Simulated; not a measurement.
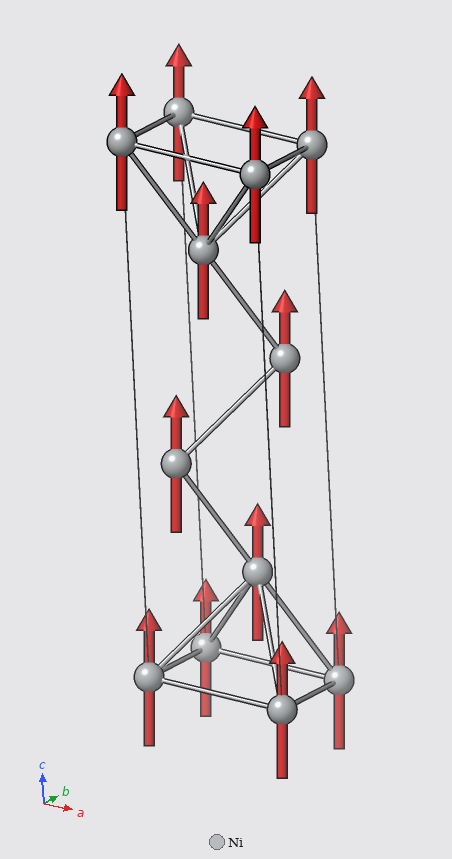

Drawn in the ball-and-stick manner and seen slightly off an axis. The box is the cell (the run's own, in a reduced setting); atoms on or close to its faces, edges and corners are drawn wherever they repeat. Arrows are the site magnetic moments above 0.25 μB; longer means larger, and red and blue are up and down (without spin-orbit coupling the axis itself is arbitrary).

This is the state reached for Ni. Theory: DFT PBE, scalar-relativistic, plane waves, PAW. Numerical settings: a basis cut at 420 eV, k-points about 0.26 Å⁻¹ apart, Gaussian smearing of 0.1 eV, collinear spins.

Characterise the magnetic order.

Ferromagnetic (within this cell). Site moments: 5 Ni +0.7 μB. The net spin moment of the whole cell is 3.3 μB.

Origin of the cell: a structure based on an entry of the Materials Project. It was relaxed with the program, DFT PBE, scalar-relativistic, plane waves, PAW under a constraint or pressure on the cell, so some stress remains.

At this level of theory the run's own cell isn't at rest (stretched, at -4 GPa), so its distances can differ from those at equilibrium, the more so the softer the solid, and its magnetic state may change on relaxation.

Timing: the PBE cell relaxation behind this (5 atoms in its input) took 78 s of wall time on 8 threads of Intel Xeon Platinum 8259CL (Skylake/Cascade Lake), with a peak memory of 1.4 GiB. Launch command: `dft run input.yaml --threads 8 --pin off --max-ram 28672MiB --backend cpu --events-out ev --progress --plain --runs-dir out`. The host was shared, so the time is rough. The program was a development build.
